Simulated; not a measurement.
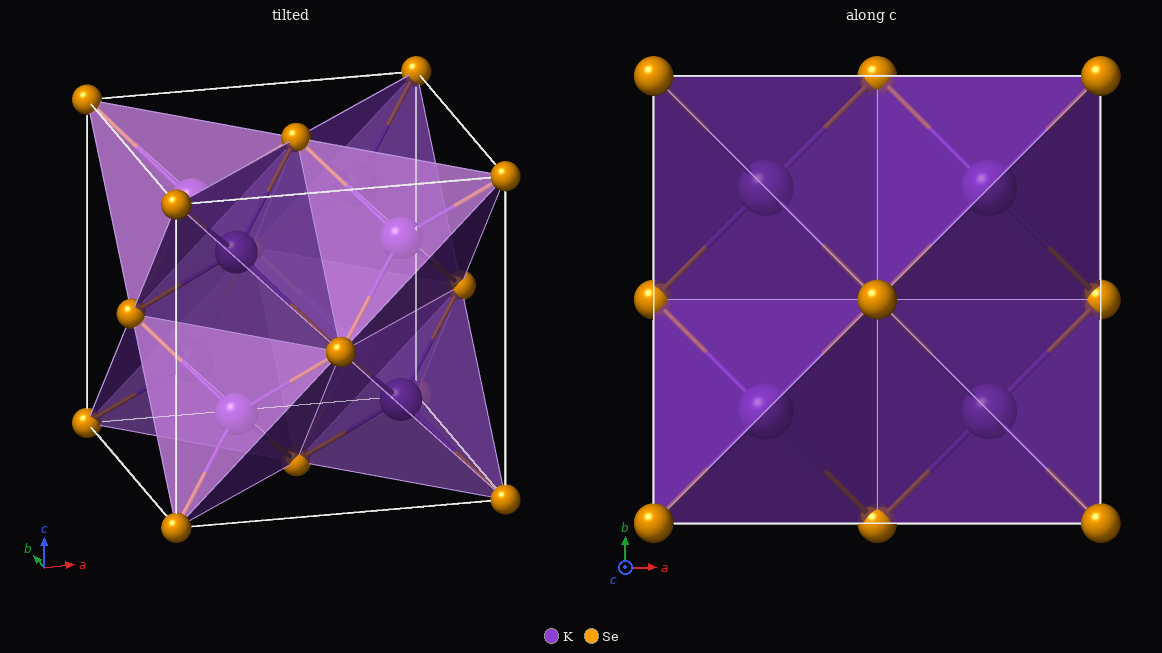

This polyhedral model is shown slightly off an axis and along the c axis. The wireframe shows the conventional unit cell.

K2Se, antifluorite, space group Fm-3m (No. 225), a = 7.745 Å, b = 7.745 Å, c = 7.745 Å, α = 90.00°, β = 90.00°, γ = 90.00°. Its origin is a structure as deposited in the Crystallography Open Database. Earlier steps of the study may have refined or changed the cell and positions. The program was used for an electronic-structure calculation on it.

This one geometry was computed with an electronic-structure code (DFT, plane waves, PAW) at four levels of theory: r2SCAN, LDA, PBE and PBE with spin-orbit coupling.

Which level gives the highest pressure at this volume, and what does that say about its equilibrium volume?

Highest: r2SCAN (-0.4 GPa), PBE (0.0 GPa) and PBE with spin-orbit coupling (0.0 GPa), which points to the largest equilibrium volume. Lowest, with the smallest volume: LDA (-1.8 GPa). Levels within 0.5 GPa of each other can't be told apart.

How does the band gap change with the level of theory?

LDA: a gap of 1.84 eV, indirect; PBE with spin-orbit coupling: a gap of 2.00 eV, indirect; PBE: a gap of 2.09 eV, indirect; r2SCAN: a gap of 2.49 eV, indirect.

Collect the results in a table.

| level | cutoff (eV) | k-mesh of the run's cell | gap (eV) | pressure (GPa) |
| --- | --- | --- | --- | --- |
| r2SCAN | 500 | 6×6×6 | 2.49 | -0.4 |
| LDA | 420 | 6×6×6 | 1.84 | -1.8 |
| PBE | 420 | 6×6×6 | 2.09 | 0.0 |
| PBE with spin-orbit coupling | 420 | 6×6×6 | 2.00 | 0.0 |

Gaps are taken on the k-mesh or band path of each run.

Wall-clock times with 3 atoms in the input: PBE single point, 17 s; LDA single point, 18 s; r2SCAN single point, 28 s; PBE single point with spin-orbit coupling, 48 s. They ran on one thread (processor not recorded). Each time covers all that its run computed. The program was a development build.
